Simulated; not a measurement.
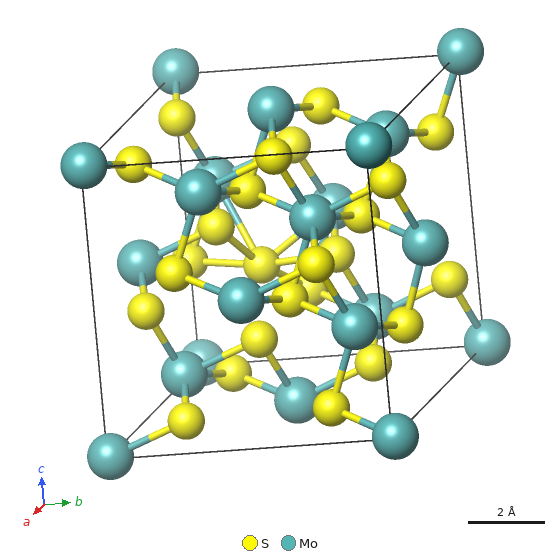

Drawn in the ball-and-stick manner and seen slightly off an axis. The frame is the supercell; atoms at its boundary are shown with their periodic copies. The host is MoS$_{2}$, in a cell of 36 sites, and the cell carries a charge of -1.

Describe the defect.

Sulfur on a molybdenum site (an antisite). It is bonded to four S and two Mo (about 2.3 Å to S, 2.6 Å to Mo). Some metal-metal contacts may not be counted.

Computed with DFT PBE+D3(BJ), scalar-relativistic, plane waves, PAW. Settings: E_cut = 420 eV, k-grid 2×2×2, Gaussian smearing of 0.01 eV, collinear spins.

Does the cell have a net magnetic moment?

Yes, a net moment of 1.0 μB per cell in this solution.

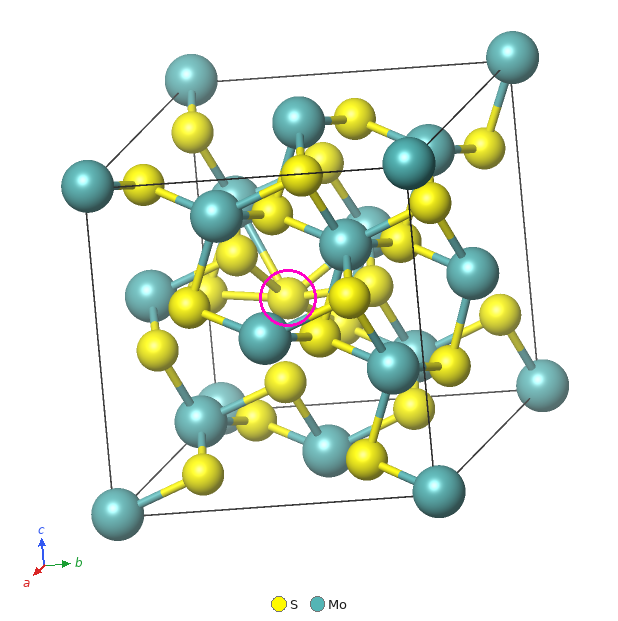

The same cell with a ring at the defect's site.

The atoms were relaxed in the host's cell with the program, DFT PBE+D3(BJ), scalar-relativistic, plane waves, PAW.

Timing: the PBE+D3(BJ) relaxation behind this (36 atoms in its input) needed 8.9 min on 4 threads of Intel Xeon at 2.5 GHz (Skylake/Cascade Lake), with a peak memory of 2.9 GiB. The machine was shared, so the time is rough. The program was a development build.
